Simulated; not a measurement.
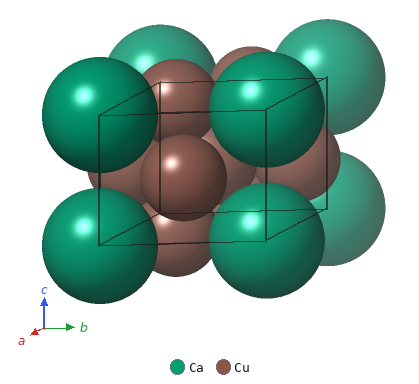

An orthographic space-filling view of the structure, slightly off an axis. The conventional unit cell is outlined; an atom on or near a face, edge or corner is repeated at each equivalent position.

Lattice: a = 5.118 Å, b = 5.118 Å, c = 4.053 Å, α = 90.00°, β = 90.00°, γ = 120.00°.

The composition is CaCu₅.

### Identify the space group.

P6/mmm (No. 191), with Ca on 1a, Cu on 2c and Cu on 3g.

### Give the prototype.

CaCu₅ type.

Its origin is a structure listed in the Materials Project. Relaxation method: DFT PBE, scalar-relativistic, plane waves, PAW.

Time and hardware: the PBE cell relaxation behind this took 3.4 min (wall time) on one thread of AMD EPYC 7R43 (Zen 3). Shared host; development build.
